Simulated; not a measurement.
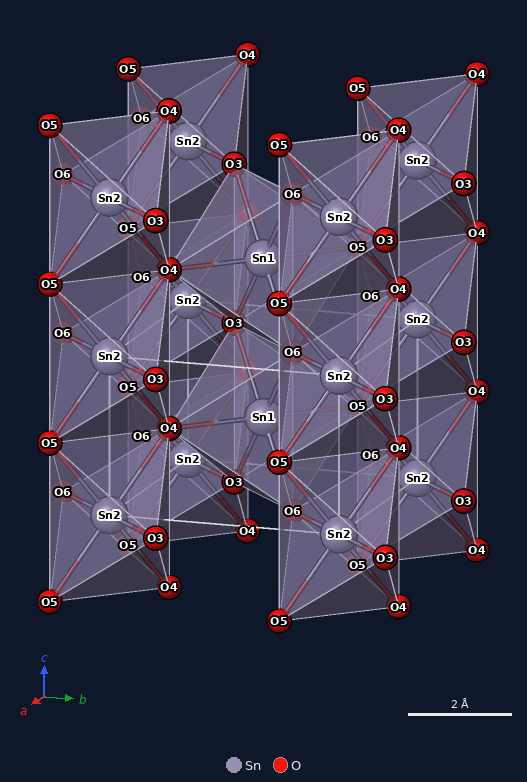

Fig. 1: The structure as given in the input (polyhedral view of the cell of the calculation, repeated 1 × 1 × 2, seen slightly off an axis; polyhedra are completed across the faces of the cell; atoms are numbered from 1 in the order of the input). An atom can appear more than once, as a periodic image.

# What a change does: single-point calculation on SnO₂

System: SnO₂ (6 atoms in the cell).
Method of run 1: DFT LDA, scalar-relativistic, plane waves, PAW, no spin polarisation.

The structure derives from a Materials Project entry. Text and figures count atoms from 1; the logs count them from 0 in places.

### Input file, run 1
```yaml
crystal:
  lattice:
    - [4.7212714739, 0.0, 0.0]
    - [0.0, 4.7242464798, 0.0]
    - [0.0, 0.0, 3.1900193994]
  atoms:
    - { symbol: Sn, position: [0.5, 0.5, 0.5] }
    - { symbol: Sn, position: [0.0, 0.0, 0.0] }
    - { symbol: O, position: [0.3055669673, 0.3065721204, 0.0] }
    - { symbol: O, position: [0.8055669673, 0.1934278796, 0.5] }
    - { symbol: O, position: [0.1944330327, 0.8065721204, 0.5] }
    - { symbol: O, position: [0.6944330327, 0.6934278796, 0.0] }
basis:
  ecutwfc: 420
kpoints:
  mp_grid: { grid: [6, 6, 8] }
  band_path: { path: [VBM, CBM], npoints: 2 }
hamiltonian:
  xc: lda
scf:
  occupations: { method: gaussian, width: 0.02 }
output:
  forces: true
  stress: true
  eigenvalues: true
checkpoint:
  read: start.run
  write: ck
  compress: false
  write_wavefunctions: false
  write_every: 100000
```

Launched with:
```bash
dft run input.yaml --threads 1 --pin off --max-ram 2560MiB --backend cpu --events-out ev --progress --plain --runs-dir out
```

Hardware: 1 thread of Intel Xeon @ 2.90GHz (Ice Lake), 32 GiB of memory available, shared host.

### Output, shortened to warnings, some set-up lines, iterations and results (run 1)
```
Basis set: ecut = 420 eV, 1411 PW (Γ)
Symmetry: 8 space group operations
k-points: 80 of 288
Initial density: read from a saved state, or passed on in memory by an earlier SCF of this step, an earlier step, the calling program or the single point that the run made first
[...]
SCF iter   1: F=—  HF=-13980.362752 eV  |F-HF|=—  |Δ(HF+E_count)|=         —  Δρ=8.13e-7  dr2=3.83e-10  ethr=2.12e-8  ⟨swp⟩=3.6  Hψ=19026  notcnv=0
SCF iter   2: F=-13980.362752 eV  HF=-13980.362752 eV  |F-HF|=2.58e-10  |Δ(HF+E_count)|=   1.14e-8  Δρ=7.22e-7  dr2=2.80e-10  ethr=1.00e-12  ⟨swp⟩=6.9  Hψ=10608  notcnv=0
SCF 1 converged in 2 iterations: F = -13980.362752 eV  dr2 = 2.80e-10
NSCF: frozen V_eff on 64 k-points
NSCF: frozen V_eff on 56 k-points
NSCF: frozen V_eff on 7 k-points
NSCF: frozen V_eff on 7 k-points
NSCF: frozen V_eff on 7 k-points
NSCF: frozen V_eff on 7 k-points
NSCF: frozen V_eff on 7 k-points
NSCF: frozen V_eff on 7 k-points
NSCF: frozen V_eff on 3 k-points
SCF converged after 2 iterations
Free energy (F): -13980.362752 eV
Harris-Foulkes:  -13980.362752 eV  (|F-HF|=2.58e-10)
Internal energy: -13980.362752 eV  (E = F + TS)
E sigma→0 (E₀):  -13980.362752 eV
Fermi energy:    9.825358 eV
--- Per-component energies (eV) ---
  E_band       = -127.215242
  E_kinetic    = 1081.631676
  E_local      = -2850.837914  (includes V_loc(G=0)·N_el)
  E_nonlocal   = 151.068659
  E_hartree    = 1475.150581
  E_xc         = -1042.092064
  E_vxc        = -564.546785  (∫ρ·V_xc dr)
  E_paw        = -8602.798035  (= ΣΔE_a)
  E_vpaw       = -894.841944  (= ΣTr[D̂ρ^β])
  E_aug_tail   = 0.010192  (compensation charges beyond the density's cutoff)
  E_ewald      = -4193.733329
  E_core_change = 1.237482  (= ΣΔE_core)
  E_smearing   = -0.000000  (= −TS)
  E_closure    = -0.000000  (closes the sum)
  Σ components = -13980.362752   (vs F -13980.362752, Δ=0.00e0)
--- Forces (eV/Å), atoms counted from 1 ---
  atom   1  Sn     0.00000000     0.00000000     0.00000000
  atom   2  Sn    -0.00000000     0.00000000     0.00000000
  atom   3  O      0.00052172    -0.00188072     0.00000000
  atom   4  O      0.00052172     0.00188072     0.00000000
  atom   5  O     -0.00052172    -0.00188072     0.00000000
  atom   6  O     -0.00052172     0.00188072     0.00000000
  max |Σ_I F_I| component: 0.00e0 eV/Å
--- Stress (GPa, compression-positive) ---
       -0.019964       0.000000       0.000000
        0.000000      -0.030797       0.000000
        0.000000       0.000000       0.031907
  P = ⅓ Tr σ = -0.0063 GPa (-0.063 kbar)
```

For run 2 the input was changed thus:
```diff
-    - [4.7212714739, 0.0, 0.0]
-    - [0.0, 4.7242464798, 0.0]
-    - [0.0, 0.0, 3.1900193994]
+    - [4.6390829284, 0.0, 0.0]
+    - [0.0, 4.6387120394, 0.0]
+    - [0.0, 0.0, 3.1646000322]
-    - { symbol: O, position: [0.3055669673, 0.3065721204, 0.0] }
-    - { symbol: O, position: [0.8055669673, 0.1934278796, 0.5] }
-    - { symbol: O, position: [0.1944330327, 0.8065721204, 0.5] }
-    - { symbol: O, position: [0.6944330327, 0.6934278796, 0.0] }
+    - { symbol: O, position: [0.3056205445, 0.3054702396, 0.0] }
+    - { symbol: O, position: [0.8056205445, 0.1945297604, 0.5] }
+    - { symbol: O, position: [0.1943794555, 0.8054702396, 0.5] }
+    - { symbol: O, position: [0.6943794555, 0.6945297604, 0.0] }
```

How does run 2 compare with run 1?

With the same functional and potentials, run 2 lies 15.1 meV per atom higher. The gap on the mesh goes from 1.16 to 1.65 eV. The pressure goes from −0.01 to 9.99 GPa. The volume per atom goes from 11.86 to 11.35 Å³. The plane waves at Γ go from 1411 to 1323.

### Output, shortened to warnings, some set-up lines, iterations and results (run 2)
```
Basis set: ecut = 420 eV, 1323 PW (Γ)
Symmetry: 8 space group operations
k-points: 80 of 288
Initial density: read from a saved state, or passed on in memory by an earlier SCF of this step, an earlier step, the calling program or the single point that the run made first
[...]
SCF iter   1: F=—  HF=-13980.271981 eV  |F-HF|=—  |Δ(HF+E_count)|=         —  Δρ=5.64e-7  dr2=1.66e-10  ethr=2.64e-8  ⟨swp⟩=3.6  Hψ=19050  notcnv=0
SCF iter   2: F=-13980.271981 eV  HF=-13980.271981 eV  |F-HF|=1.87e-10  |Δ(HF+E_count)|=   8.97e-9  Δρ=6.25e-7  dr2=2.04e-10  ethr=1.00e-12  ⟨swp⟩=6.9  Hψ=10729  notcnv=0
SCF 1 converged in 2 iterations: F = -13980.271981 eV  dr2 = 2.04e-10
NSCF: frozen V_eff on 64 k-points
NSCF: frozen V_eff on 56 k-points
NSCF: frozen V_eff on 7 k-points
NSCF: frozen V_eff on 7 k-points
NSCF: frozen V_eff on 7 k-points
NSCF: frozen V_eff on 7 k-points
NSCF: frozen V_eff on 7 k-points
NSCF: frozen V_eff on 3 k-points
SCF converged after 2 iterations
Free energy (F): -13980.271981 eV
Harris-Foulkes:  -13980.271981 eV  (|F-HF|=1.87e-10)
Internal energy: -13980.271981 eV  (E = F + TS)
E sigma→0 (E₀):  -13980.271981 eV
Fermi energy:    10.751592 eV
--- Per-component energies (eV) ---
  E_band       = -92.465893
  E_kinetic    = 1087.840008
  E_local      = -2756.937918  (includes V_loc(G=0)·N_el)
  E_nonlocal   = 152.060121
  E_hartree    = 1444.131088
  E_xc         = -1043.745801
  E_vxc        = -566.681203  (∫ρ·V_xc dr)
  E_paw        = -8604.499476  (= ΣΔE_a)
  E_vpaw       = -897.018942  (= ΣTr[D̂ρ^β])
  E_aug_tail   = 0.010053  (compensation charges beyond the density's cutoff)
  E_ewald      = -4260.367538
  E_core_change = 1.237482  (= ΣΔE_core)
  E_smearing   = -0.000000  (= −TS)
  E_closure    = 0.000000  (closes the sum)
  Σ components = -13980.271981   (vs F -13980.271981, Δ=0.00e0)
--- Forces (eV/Å), atoms counted from 1 ---
  atom   1  Sn     0.00000000     0.00000000    -0.00000000
  atom   2  Sn    -0.00000000     0.00000000     0.00000000
  atom   3  O     -0.00089489    -0.00089571     0.00000000
  atom   4  O     -0.00089489     0.00089571     0.00000000
  atom   5  O      0.00089489    -0.00089571    -0.00000000
  atom   6  O      0.00089489     0.00089571     0.00000000
  max |Σ_I F_I| component: 3.47e-18 eV/Å
--- Stress (GPa, compression-positive) ---
        9.977813      -0.000000      -0.000000
       -0.000000       9.977191       0.000000
       -0.000000       0.000000      10.011513
  P = ⅓ Tr σ = 9.9888 GPa (99.888 kbar)
```

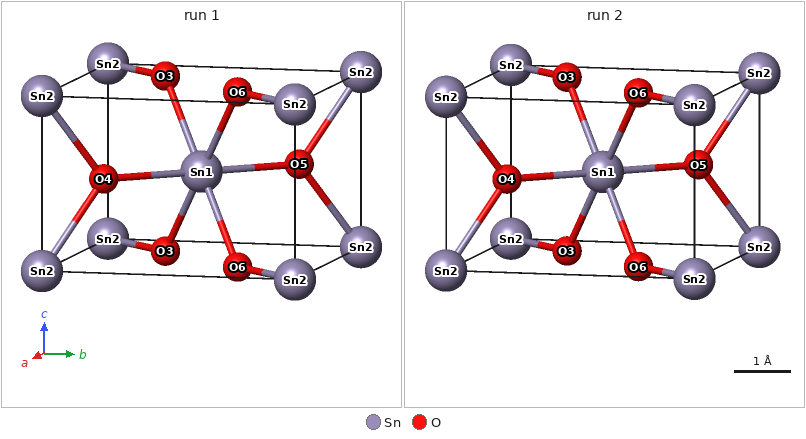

Fig. 2: The two input geometries at one scale (ball-and-stick view of the cell of the calculation, seen slightly off an axis). The largest moves relative to the cell, 0.005 Å, are those of O3, O4, O5 and O6. Sn stays in place. The drawn cell changes as follows: a 4.721 → 4.639 Å (−1.7 %), b 4.724 → 4.639 Å (−1.8 %), c 3.190 → 3.165 Å (−0.8 %); the volume changes by −4.3 %. Among the contacts that change: Sn1–O4 2.044 → 2.004 Å, Sn1–O3 2.055 → 2.033 Å.

### The two runs side by side

| quantity | run 1 | run 2 |
| --- | --- | --- |
| outcome | converged | converged |
| free energy per atom (eV) | −2330.0605 | −2330.0453 |
| gap on the mesh (eV) | 1.16 | 1.65 |
| pressure (GPa) | −0.01 | 9.99 |
| volume per atom (Å³) | 11.86 | 11.35 |
| largest force (eV/Å) | 0.002 | 0.001 |
| irreducible k-points | 80 | 80 |
| plane waves at Γ | 1411 | 1323 |
| wall time (shared host) | 12 s | 12 s |

For run 2: The cell is under a pressure of 10.0 GPa at this level, so it is not at its volume of zero pressure.
